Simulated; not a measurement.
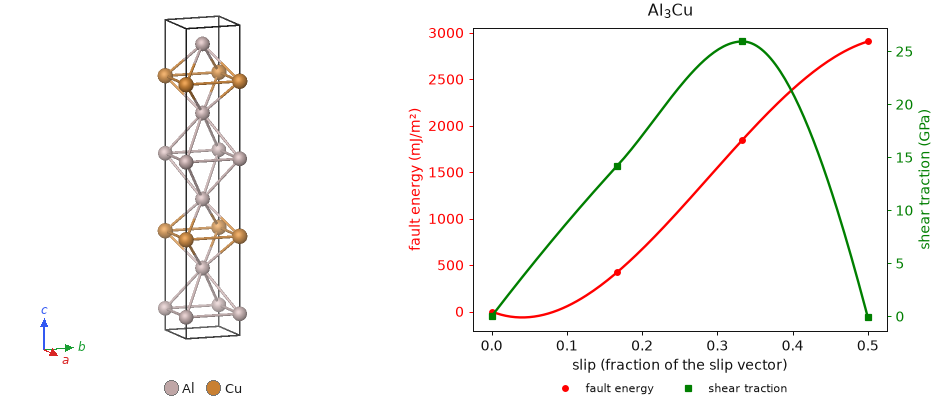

Calculation: rigid slide of a crystal across a plane by tilting cell vector c, one fault a cell, unrelaxed, by plane-wave density functional theory with PAW datasets, free energies less that of the undisturbed cell; scalar-relativistic. Level: r2SCAN, no spin polarisation.

```csv
setting,value
wave cutoff,500 eV
k mesh,17×17×3
occupations,Gaussian
smearing width,0.15 eV
k shift,"(0, 0, 0) (mesh steps)"
start,relaxed
height of the cut,0 (fraction of cell vector c)
slip vector,"(1, -1) (multiples of cell vectors a and b)"
```

Starting cell:
```
CELL_PARAMETERS angstrom
-2.77378 0.00000 0.00000
0.00000 -2.77378 0.00000
0.00000 0.00000 15.18373
ATOMIC_POSITIONS crystal
Al 0.00000 0.00000 0.06935
Al 0.00000 0.00000 0.56935
Al 0.50000 0.50000 0.93067
Al 0.50000 0.50000 0.43067
Al 0.50000 0.50000 0.20803
Al 0.50000 0.50000 0.70803
Cu 0.00000 0.00000 0.81935
Cu 0.00000 0.00000 0.31935
```

**Figure.** Fault energy and shear traction against slip for Al₃Cu, space group P4/mmm (No. 123). The cell is drawn beside the plot.

The highest fault energy among the points, the barrier to rigid slip along this vector, is 2910 mJ/m² at slip 0.5, half-way along the vector; no local minimum, hence no metastable fault, shows among the points. The shear traction goes from 0.00 GPa at slip 0.0000 to −0.11 GPa at 0.5000, not monotonically, with a high of 25.93 GPa at 0.3333.

Run times: 4 of the runs behind this (r2SCAN single point; inputs of 8 atoms) took 22 s to 2.5 min of wall time each, on 2 threads of virtual AMD Turin (Zen 5). Launch command: `dft run input.yaml --threads 2 --pin off --max-ram 5120MiB --backend cpu --events-out ev --progress --plain --runs-dir out`. The hosts were shared, so the times are rough. The program was a development build.
